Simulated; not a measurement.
# Two runs on Ti2AlN

System: Ti2AlN (8 atoms in the cell).
Method of run A: DFT LDA, scalar-relativistic, plane waves, PAW, no spin polarisation.

The structure derives from a Materials Project entry. Text and figures count atoms from 1; the logs count them from 0 in places.

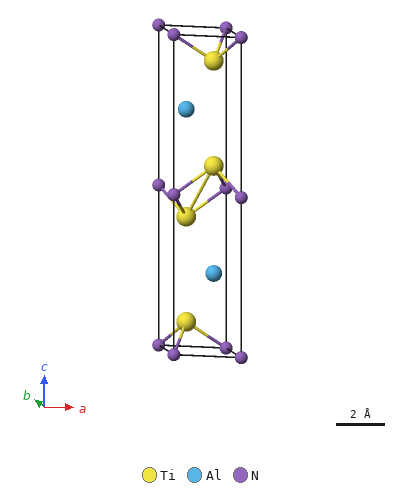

**Figure 1.** The structure as given in the input (ball-and-stick view of the cell of the calculation, seen slightly off an axis). An atom can appear more than once, as a periodic image.

## Input file, run A
```yaml
crystal:
  lattice:
    - [2.9800311064, 0.0, 0.0]
    - [-1.4900155532, 2.5807826422, 0.0]
    - [0.0, 0.0, 13.62440329]
  atoms:
    - { symbol: Ti, position: [0.3333333333, 0.6666666667, 0.08584332] }
    - { symbol: Ti, position: [0.6666666667, 0.3333333333, 0.58584332] }
    - { symbol: Ti, position: [0.6666666667, 0.3333333333, 0.91415668] }
    - { symbol: Ti, position: [0.3333333333, 0.6666666667, 0.41415668] }
    - { symbol: Al, position: [0.3333333333, 0.6666666667, 0.75] }
    - { symbol: Al, position: [0.6666666667, 0.3333333333, 0.25] }
    - { symbol: "N", position: [0.0, 0.0, 0.0] }
    - { symbol: "N", position: [0.0, 0.0, 0.5] }
basis:
  ecutwfc: 420
kpoints:
  mp_grid: { grid: [12, 12, 4] }
hamiltonian:
  xc: lda
scf:
  occupations: { method: gaussian, width: 0.1 }
output:
  forces: true
  stress: true
  eigenvalues: true
relax:
  adjacent_minimum: "off"
  f_tol: 0.01
  max_steps: 60
  cell: { stress_tol: 0.05 }
```

Launched with:
```bash
dft run input.yaml --threads 2 --pin off --max-ram 5120MiB --backend cpu --events-out ev --progress --plain --runs-dir out
```

Hardware: 2 threads of Intel Xeon @ 2.50GHz (Skylake/Cascade Lake), 189 GiB of memory available, shared host.

## Output, shortened to warnings, some set-up lines, iterations and results (run A)
```
Basis set: ecut = 420 eV, 1989 PW (Γ)
Symmetry: 24 space group operations
k-points: 57 of 576
Initial density: superposition of atomic densities (neutral atoms: chi_scale 0, normalization atom), corrected by the library's trained network
[...]
SCF iter   1: F=—  HF=-11585.300799 eV  |F-HF|=—  |Δ(HF+E_count)|=         —  Δρ=8.18e-3  dr2=1.05e-1  ethr=1.77e-3  ⟨swp⟩=5.3  Hψ=9133  notcnv=0
SCF iter   2: F=—  HF=-11585.286075 eV  |F-HF|=—  |Δ(HF+E_count)|=   1.47e-2  Δρ=3.76e-3  dr2=2.69e-2  ethr=1.65e-4  ⟨swp⟩=2.0  Hψ=3108  notcnv=0  defer=135
SCF iter   3: F=—  HF=-11585.282212 eV  |F-HF|=—  |Δ(HF+E_count)|=   3.86e-3  Δρ=8.75e-4  dr2=1.73e-3  ethr=4.20e-5  ⟨swp⟩=2.1  Hψ=2595  notcnv=0  defer=135
SCF iter   4: F=—  HF=-11585.281829 eV  |F-HF|=—  |Δ(HF+E_count)|=   3.83e-4  Δρ=3.20e-4  dr2=1.89e-4  ethr=2.70e-6  ⟨swp⟩=2.0  Hψ=2866  notcnv=0  defer=135
SCF iter   5: F=—  HF=-11585.281782 eV  |F-HF|=—  |Δ(HF+E_count)|=   4.69e-5  Δρ=1.21e-4  dr2=1.75e-5  ethr=2.95e-7  ⟨swp⟩=2.0  Hψ=3018  notcnv=0  defer=135
[... 48 lines ...]
SCF iter   5: F=-11585.412681 eV  HF=-11585.412681 eV  |F-HF|=3.64e-12  |Δ(HF+E_count)|=  3.64e-12  Δρ=1.48e-8  dr2=1.90e-13  ethr=1.00e-12  ⟨swp⟩=1.0  Hψ=2280  notcnv=0
SCF iter   6: F=-11585.412681 eV  HF=-11585.412681 eV  |F-HF|=3.64e-12  |Δ(HF+E_count)|=  5.46e-12  Δρ=5.54e-9  dr2=3.34e-14  ethr=1.00e-12  ⟨swp⟩=1.0  Hψ=2280  notcnv=0
SCF iter   7: F=-11585.412681 eV  HF=-11585.412681 eV  |F-HF|=3.64e-12  |Δ(HF+E_count)|=  3.64e-12  Δρ=1.17e-9  dr2=3.20e-15  ethr=1.00e-12  ⟨swp⟩=1.6  Hψ=5117  notcnv=0
SCF 7 converged in 7 iterations: F = -11585.412681 eV  dr2 = 3.20e-15
relax step   7: F+E_penalty+E_count = -11585.41268075 eV  Δ(F+E_penalty+E_count) = +1.040e-4 eV  max|allowed force component| = 3.630e-4 eV/Å  Δτ_max = 0.0000 Å  P = +0.002 …
basis re-selected at this cell: Δ(F+E_penalty+E_count) = +1.040e-4 eV, ΔP = -0.001 GPa vs the last step (what re-selecting the basis moved, of the pressure what is left beyond the Pulay correction that the steps carried, after the strain that the cell walked since its last selection, with what the …
SCF converged after 7 iterations
Free energy (F): -11585.412681 eV
Harris-Foulkes:  -11585.412681 eV  (|F-HF|=3.64e-12)
Internal energy: -11585.397253 eV  (E = F + TS)
E sigma→0 (E₀):  -11585.404967 eV
Entropy (-TS):   -0.015428 eV (-1.928 meV/atom)
Fermi energy:    13.157363 eV
--- Per-component energies (eV) ---
  E_band       = -560.560451
  E_kinetic    = 1413.046785
  E_local      = -5817.857307  (includes V_loc(G=0)·N_el)
  E_nonlocal   = 159.740870
  E_hartree    = 2563.574166
  E_xc         = -592.548885
  E_vxc        = -708.019688  (∫ρ·V_xc dr)
  E_paw        = -5118.960880  (= ΣΔE_a)
  E_vpaw       = -734.620027  (= ΣTr[D̂ρ^β])
  E_aug_tail   = 0.000579  (compensation charges beyond the density's cutoff)
  E_ewald      = -4193.967904
  E_core_change = 1.575322  (= ΣΔE_core)
  E_smearing   = -0.015428  (= −TS)
  E_closure    = 0.000000  (closes the sum)
  Σ components = -11585.412681   (vs F -11585.412681, Δ=0.00e0)
--- Forces (eV/Å), atoms counted from 1 ---
  atom   1  Ti    -0.00000000     0.00000000     0.00036303
  atom   2  Ti     0.00000000    -0.00000000     0.00036303
  atom   3  Ti     0.00000000    -0.00000000    -0.00036303
  atom   4  Ti    -0.00000000     0.00000000    -0.00036303
  atom   5  Al    -0.00000000     0.00000000    -0.00000000
  atom   6  Al     0.00000000    -0.00000000     0.00000000
  atom   7  N      0.00000000     0.00000000     0.00000000
  atom   8  N     -0.00000000    -0.00000000    -0.00000000
  max |Σ_I F_I| component: 6.94e-18 eV/Å
--- Stress (GPa, compression-positive) ---
        0.002297      -0.000000       0.000000
       -0.000000       0.002297      -0.000000
        0.000000      -0.000000       0.000448
  P = ⅓ Tr σ = 0.0017 GPa (0.017 kbar)
--- Relaxed structure (5 steps of the walk, 5 accepted, 2 SCFs on fresh bases) ---
  F+E_penalty+E_count = -11585.41268075 eV   max|allowed force component| = 3.630e-4 eV/Å   (the final SCF, on the basis selected at the relaxed cell)
  cell:  # Å, volume = 100.4901 Å³
[...]
```

The input of run B differs as follows (lines with − go, lines with + come):
```diff
-  ecutwfc: 420
+  ecutwfc: 500
-  xc: lda
+  xc: r2scan
```

Predict how the results change.

The total energies belong to different methods, so their difference says nothing on which is more stable or more accurate. The volume per atom goes from 12.56 to 13.07 Å³. The functional changes from LDA to r2SCAN. The SCF takes 28 iterations over all geometry steps against 44.

## Output, shortened to warnings, some set-up lines, iterations and results (run B)
```
Basis set: ecut = 500 eV, 2713 PW (Γ), exchange–correlation on 96×96×400 points (64 copies of the dense FFT grid, shifted against one another)
Symmetry: 24 space group operations
k-points: 57 of 576
Initial density: superposition of atomic densities (neutral atoms: chi_scale 0, normalization atom), corrected by the library's trained network
[...]
SCF iter   1: F=—  HF=-11878.171643 eV  |F-HF|=—  |Δ(HF+E_count)|=         —  Δρ=1.99e-2  dr2=6.65e-1  dr2_τ=2.98e-1  ethr=1.77e-3  ⟨swp⟩=5.5  Hψ=9391  notcnv=0
SCF iter   2: F=—  HF=-11878.310533 eV  |F-HF|=—  |Δ(HF+E_count)|=   1.39e-1  Δρ=5.75e-3  dr2=7.41e-2  dr2_τ=8.80e-3  ethr=1.04e-3  ⟨swp⟩=3.7  Hψ=4865  notcnv=0  defer=145
SCF iter   3: F=—  HF=-11878.310363 eV  |F-HF|=—  |Δ(HF+E_count)|=   1.71e-4  Δρ=3.14e-3  dr2=2.51e-2  dr2_τ=6.48e-4  ethr=1.16e-4  ⟨swp⟩=1.5  Hψ=2215  notcnv=0  defer=145
SCF iter   4: F=—  HF=-11878.310473 eV  |F-HF|=—  |Δ(HF+E_count)|=   1.11e-4  Δρ=5.72e-4  dr2=1.46e-3  dr2_τ=3.97e-5  ethr=3.92e-5  ⟨swp⟩=2.1  Hψ=2878  notcnv=0  defer=145
SCF iter   5: F=—  HF=-11878.310366 eV  |F-HF|=—  |Δ(HF+E_count)|=   1.08e-4  Δρ=2.77e-4  dr2=9.44e-5  dr2_τ=1.13e-5  ethr=2.29e-6  ⟨swp⟩=2.0  Hψ=2796  notcnv=0  defer=145
[... 28 lines ...]
SCF iter   2: F=—  HF=-11878.312389 eV  |F-HF|=—  |Δ(HF+E_count)|=   8.28e-7  Δρ=2.52e-6  dr2=1.26e-9  dr2_τ=1.10e-9  ethr=6.46e-12  ⟨swp⟩=3.4  Hψ=4909  notcnv=0
SCF iter   3: F=—  HF=-11878.312389 eV  |F-HF|=—  |Δ(HF+E_count)|=   1.34e-9  Δρ=1.02e-6  dr2=2.41e-10  dr2_τ=1.60e-10  ethr=1.97e-12  ⟨swp⟩=2.3  Hψ=2840  notcnv=0
SCF iter   4: F=-11878.312389 eV  HF=-11878.312389 eV  |F-HF|=4.18e-11  |Δ(HF+E_count)|=  2.66e-10  Δρ=2.44e-7  dr2=6.81e-11  dr2_τ=9.65e-12  ethr=1.00e-12  ⟨swp⟩=6.7  …
SCF 5 converged in 4 iterations: F = -11878.312389 eV  dr2 = 6.81e-11
relax step   5: F+E_penalty+E_count = -11878.31238862 eV  Δ(F+E_penalty+E_count) = +8.876e-5 eV  max|allowed force component| = 5.582e-5 eV/Å  Δτ_max = 0.0000 Å  P = -0.002 …
basis re-selected at this cell: Δ(F+E_penalty+E_count) = +8.876e-5 eV, ΔP = -0.000 GPa vs the last step (what re-selecting the basis moved, of the pressure what is left beyond the Pulay correction that the steps carried, after the strain that the cell walked since its last selection, with what the …
SCF converged after 4 iterations
Free energy (F): -11878.312389 eV
Harris-Foulkes:  -11878.312389 eV  (|F-HF|=4.18e-11)
Internal energy: -11878.296701 eV  (E = F + TS)
E sigma→0 (E₀):  -11878.304545 eV
Entropy (-TS):   -0.015687 eV (-1.961 meV/atom)
Fermi energy:    12.951097 eV
--- Per-component energies (eV) ---
  E_band       = -653.201329
  E_kinetic    = 1408.703230
  E_local      = -5827.564374  (includes V_loc(G=0)·N_el)
  E_nonlocal   = 134.587883
  E_hartree    = 2559.258012
  E_xc         = -570.520429
  E_vxc        = -770.979335  (∫ρ·V_xc dr)
  E_paw        = -5430.290798  (= ΣΔE_a)
  E_vpaw       = -765.165580  (= ΣTr[D̂ρ^β])
  E_aug_tail   = 0.000380  (compensation charges beyond the density's cutoff)
  E_vtau       = 48.700940  (kinetic-family band-sum trace: ∫τ·v_τ [+ j·A + Jᵃ·Aᵃ] dr)
  E_ewald      = -4151.277431
  E_core_change = -1.193174  (= ΣΔE_core)
  E_smearing   = -0.015687  (= −TS)
  E_closure    = -0.000000  (closes the sum)
  Σ components = -11878.312389   (vs F -11878.312389, Δ=0.00e0)
--- Forces (eV/Å), atoms counted from 1 ---
  atom   1  Ti    -0.00000000     0.00000000     0.00005582
  atom   2  Ti     0.00000000    -0.00000000     0.00005582
  atom   3  Ti     0.00000000    -0.00000000    -0.00005582
  atom   4  Ti    -0.00000000     0.00000000    -0.00005582
  atom   5  Al    -0.00000000     0.00000000     0.00000000
  atom   6  Al     0.00000000    -0.00000000    -0.00000000
  atom   7  N      0.00000000     0.00000000    -0.00000000
  atom   8  N      0.00000000     0.00000000     0.00000000
  max |Σ_I F_I| component: 8.79e-17 eV/Å
--- Stress (GPa, compression-positive) ---
       -0.007563      -0.000000      -0.000000
        0.000000      -0.007563       0.000000
       -0.000000       0.000000       0.009224
  P = ⅓ Tr σ = -0.0020 GPa (-0.020 kbar)
--- Relaxed structure (4 steps of the walk, 4 accepted, 1 SCFs on fresh bases) ---
  F+E_penalty+E_count = -11878.31238862 eV   max|allowed force component| = 5.582e-5 eV/Å   (the final SCF, on the basis selected at the relaxed cell)
[...]
```

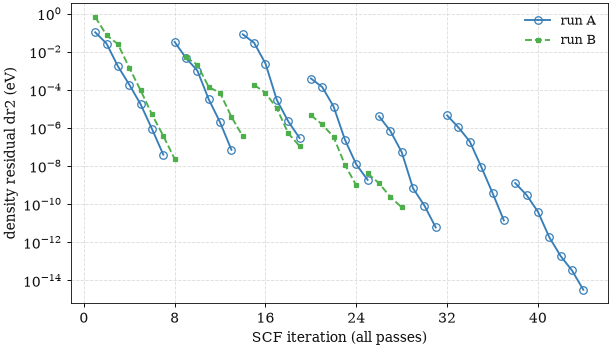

**Figure 2.** Convergence of the two runs: density residual dr2 against the SCF iteration. A break in a curve parts two SCF passes. Run A takes 44 iterations in all, and run B takes 28.

## The two runs side by side

```tsv
quantity	run A	run B
outcome	converged	converged
free energy per atom (eV)	−1448.1766	−1484.7890
energy per atom, smearing taken to zero (eV)	−1448.1756	−1484.7881
gap on the mesh (eV)	0.00	0.00
pressure (GPa)	0.00	0.00
volume per atom (Å³)	12.56	13.07
largest force (eV/Å)	0.000	0.000
SCF iterations	44	28
irreducible k-points	57	57
wall time (shared host)	1.8 min	2.2 min
```
